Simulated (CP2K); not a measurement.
**A series of single points on Ti**

System: Ti (2 atoms in the cell).
Method: Kohn-Sham DFT of a periodic cell, PBEsol, GTH-PBE with UZH-TZVP basis, no spin polarisation (CP2K 2026.2).

The 6 runs differ only in the geometry, by an even scaling of the cell at fixed fractional positions. The structure derives from an entry of the Crystallography Open Database.

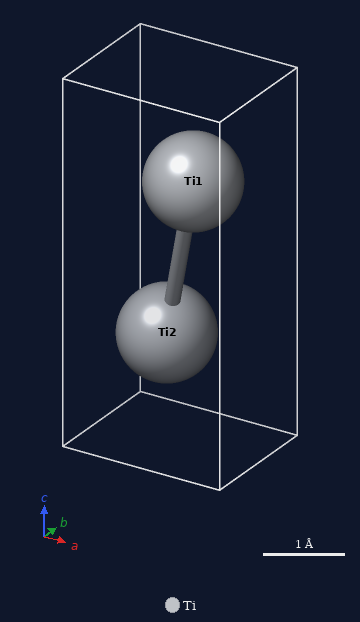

Figure 1. The structure of run 4 (ball-and-stick view of the cell of the calculation, seen slightly off an axis; atoms are numbered from 1 in the order of the input). An atom can appear more than once, as a periodic image.

### Input of run 4
```
&GLOBAL
  PROJECT ti_eos
  RUN_TYPE ENERGY_FORCE
  PRINT_LEVEL LOW
&END GLOBAL
&FORCE_EVAL
  METHOD QS
  STRESS_TENSOR ANALYTICAL
  &DFT
    BASIS_SET_FILE_NAME BASIS_MOLOPT_UZH
    POTENTIAL_FILE_NAME POTENTIAL_UZH
    WFN_RESTART_FILE_NAME previous-RESTART.kp
    &MGRID
      CUTOFF 450
      REL_CUTOFF 60
      NGRIDS 4
    &END MGRID
    &QS
      METHOD GPW
      EPS_DEFAULT 1.0E-10
    &END QS
    &KPOINTS
      SCHEME MONKHORST-PACK 10 10 6
      GAMMA_CENTERED T
      SYMMETRY T
      SYMMETRY_BACKEND SPGLIB
    &END KPOINTS
    &SCF
      SCF_GUESS RESTART
      EPS_SCF 1.0E-6
      MAX_SCF 100
      ADDED_MOS 16
      CHOLESKY OFF
      EPS_EIGVAL 1.0E-7
      &DIAGONALIZATION ON
        ALGORITHM STANDARD
      &END DIAGONALIZATION
      &MIXING ON
        METHOD BROYDEN_MIXING
        ALPHA 0.4
        BETA 1.5
        NBUFFER 8
      &END MIXING
      &SMEAR ON
        METHOD FERMI_DIRAC
        ELECTRONIC_TEMPERATURE 580.23
      &END SMEAR
    &END SCF
    &XC
      &XC_FUNCTIONAL
        &GGA_X_PBE_SOL
        &END GGA_X_PBE_SOL
        &GGA_C_PBE_SOL
        &END GGA_C_PBE_SOL
      &END XC_FUNCTIONAL
    &END XC
    &PRINT
      &KPOINTS ON
      &END KPOINTS
      &MULLIKEN ON
      &END MULLIKEN
      &MO ON
        ENERGIES T
        OCCUPATION_NUMBERS T
        &EACH
          QS_SCF 0
        &END EACH
        ADD_LAST NUMERIC
      &END MO
    &END PRINT
  &END DFT
  &SUBSYS
    &CELL
      A 2.9695369932 0.0000000000 0.0000000000
      B -1.4847684966 2.5716944736 0.0000000000
      C 0.0000000000 0.0000000000 4.7109942807
      PERIODIC XYZ
    &END CELL
    &COORD
      SCALED
      Ti  0.6666666667 0.3333333333 0.7500000000
      Ti  0.3333333333 0.6666666667 0.2500000000
    &END COORD
    &KIND Ti
      BASIS_SET TZVP-MOLOPT-PBE-GTH-q12
      POTENTIAL GTH-PBE-q12
    &END KIND
    &PRINT
      &ATOMIC_COORDINATES ON
      &END ATOMIC_COORDINATES
      &CELL ON
      &END CELL
    &END PRINT
  &END SUBSYS
  &PRINT
    &FORCES ON
    &END FORCES
    &STRESS_TENSOR ON
    &END STRESS_TENSOR
  &END PRINT
&END FORCE_EVAL
```

Command:
```bash
OMP_NUM_THREADS=1 cp2k.psmp -i ti_eos.inp -o ti_eos.out
```

Lattice vectors (Å) and fractional positions of run 4:
```
   2.969537    0.000000    0.000000
  -1.484768    2.571694    0.000000
   0.000000    0.000000    4.710994
Ti  0.666667  0.333333  0.750000
Ti  0.333333  0.666667  0.250000
```

Run 2 differs from it as follows:
```diff
-      A 2.9695369932 0.0000000000 0.0000000000
-      B -1.4847684966 2.5716944736 0.0000000000
-      C 0.0000000000 0.0000000000 4.7109942807
+      A 2.9101302477 0.0000000000 0.0000000000
+      B -1.4550651239 2.5202467229 0.0000000000
+      C 0.0000000000 0.0000000000 4.6167490031
```

### Results, with one run withheld

| run | volume per atom (Å³) | free energy per atom, from the lowest run given (meV) | pressure (GPa) |
| --- | --- | --- | --- |
| 1 | 16.577 | 0.00 | 1.37 |
| 2 | 16.930 | ? | ? |
| 3 | 17.283 | 4.81 | −3.41 |
| 4 | 17.988 | 28.78 | −7.36 |
| 5 | 18.341 | 46.91 | −9.08 |
| 6 | 18.694 | 68.66 | −10.65 |

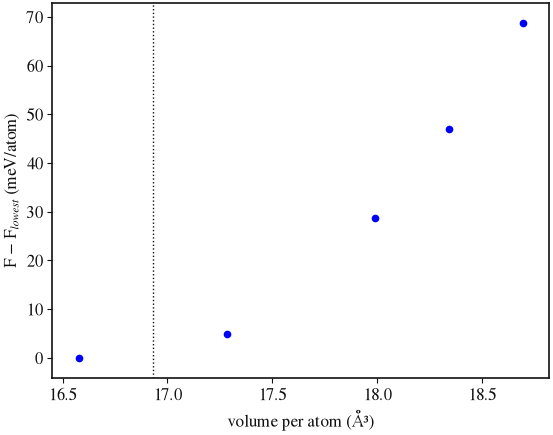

Figure 2. Free energy per atom of the runs given; the dotted line marks run 2.

What should run 2 give?

A cubic polynomial in V^(−2/3) (the Birch–Murnaghan form), fitted to the 5 runs given, misses them by under 0.01 meV per atom. With x = V^(−2/3) − 0.14697 Å⁻², it reads F = 18.698 − 6896.1 x + 6.1484e+05 x² − 9.381e+05 x³ (meV per atom). At run 2 it gives −0.23 meV per atom, and the run itself gives −0.22. The slope of the fit gives a pressure −dF/dV of −1.13 GPa there, and the run prints −1.13 GPa. The fit has its minimum at 16.767 Å³ per atom, where V d²F/dV² gives 119 GPa. Cell shape and fractional positions are held, so this is the stiffness under even scaling; the relaxed bulk modulus wasn't computed.

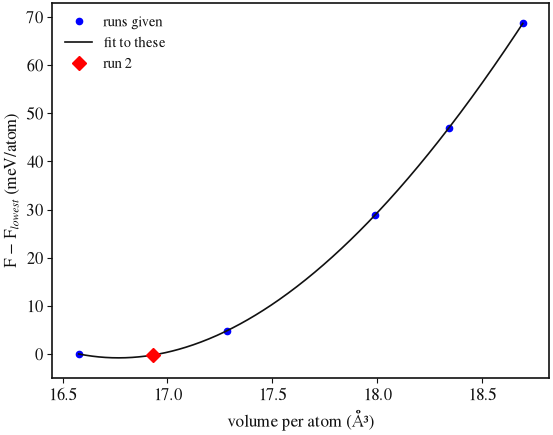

Figure 3. The fit and the withheld run.

### Some lines of the output (run 2)
```
[...]
 CELL| Volume [angstrom^3]:                                            33.860374
 CELL_REF| Volume [angstrom^3]:                                        33.860374
                        Smear method:                                FERMI_DIRAC
  Step     Update method      Time    Convergence         Total energy    Change
  Fermi energy:                                                 0.40984431861205
  Total energy:                                              -115.93513401069070
  Total energy (extrapolated to T->0):                       -115.93477451283272
 MO| E(Fermi):            0.409844 a.u.         11.152431 eV
```

Time and hardware: 6 timed runs behind this (PBEsol single point; inputs of 2 atoms) took 68 to 85 s of wall time each (median 72 s), on one thread of Arm Neoverse V2. The hosts were shared with other jobs, which can slow a run.
